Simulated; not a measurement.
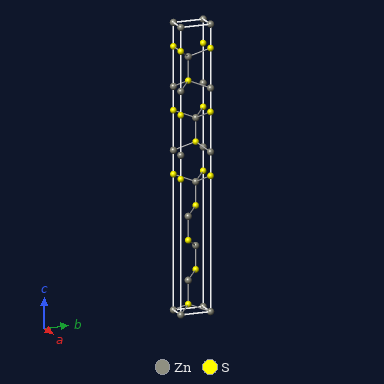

System: ZnS, space group R3m (No. 160). The picture shows the conventional cell.

Structure:
```
Zn S
1.0
     1.89195    1.09232    9.30015
    -1.89195    1.09232    9.30015
     0.00000   -2.18463    9.30015
Zn S
3 3
Direct
  0.99998 0.99998 0.99998
  0.22229 0.22229 0.22229
  0.44457 0.44457 0.44457
  0.08326 0.08326 0.08326
  0.52782 0.52782 0.52782
  0.30539 0.30539 0.30539
```

Method: perturbation theory at the zone centre of a relaxed insulator, optical modes (intensities summed over a level), dielectric tensors and Born charges, a negative frequency is imaginary, spin-unpolarised plane waves. Level: PBEsol.

periodic directions 3; potentials PAW; wave cutoff 420 eV; k mesh 6×6×6.

What does the calculation give for the infrared spectrum of the zone-centre phonons?

The strongest infrared line is at 280.6 cm⁻¹, followed by 277.5 (54 % of it).

| frequency (cm⁻¹) | degeneracy | infrared ((debye/Å)²/amu) |
| --- | --- | --- |
| 63.8 | 2 | 0.001 |
| 64.7 | 2 | 0 |
| 170.4 | 1 | 0 |
| 171.7 | 1 | 0 |
| 277.5 | 1 | 12.6 |
| 280.6 | 2 | 23.3 |
| 284.5 | 2 | 0.013 |
| 288.9 | 2 | 0.11 |
| 335.6 | 1 | 0.001 |
| 336.4 | 1 | 0.001 |

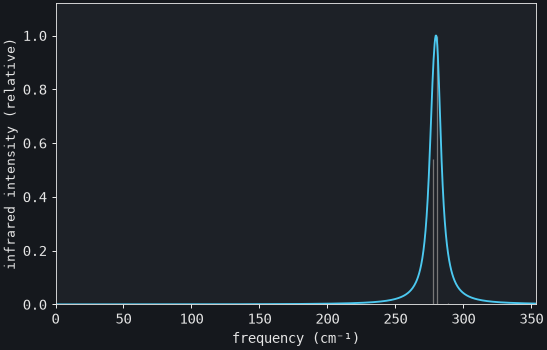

Lines are broadened by Lorentzians of 8 cm⁻¹ full width; the spectrum is scaled to its strongest line. These are zero-field (TO) frequencies; inactive modes don't show.

Caveats: response not fully shown to be converged on the k mesh.

Run time: the PBEsol phonon run behind this needed 7.1 min (wall time) on 4 threads of Arm Neoverse V1, with a peak memory of 1.9 GiB. Launch command: `dft run input.yaml --threads 4 --pin off --max-ram 5529MiB --backend cpu --events-out ev --progress --plain --runs-dir out`. The host was shared with other jobs. The program was a development build.
